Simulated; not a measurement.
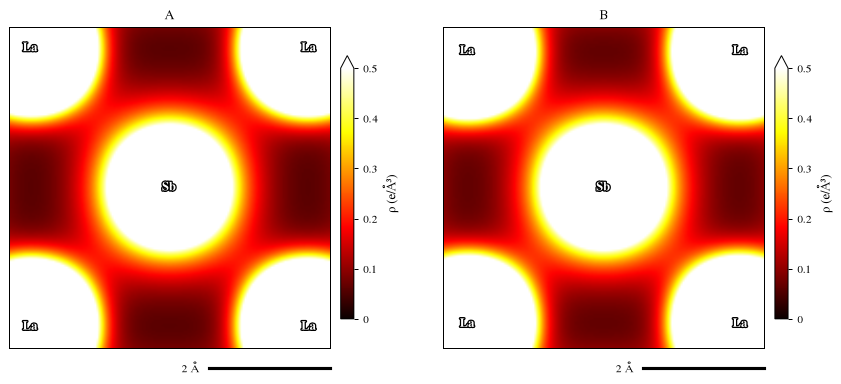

LaSb. The valence charge density (pseudo) of two cells that differ in size, on the (110) plane of each (indices in the axes of the calculation cell), at one length scale and on one colour scale: A has 34.2 Å³ an atom and B 32.1.

Level of theory: Kohn-Sham DFT of a periodic cell, LDA, built-in PAW.

What does the compression do to the bonding and the properties?

Answer. From the larger cell to the smaller, La–Sb goes from 3.25 to 3.18 Å, and the density at its midpoint from 0.2 to 0.22 e/Å³; the pressure goes from −2.3 to 1.3 GPa.

Cost: of two timed runs behind this (LDA single point), the shorter took 0.8 s of wall time and the longer 0.81 s, on 2 threads of Intel Xeon 6975P-C (Granite Rapids). Shared hosts; development build.
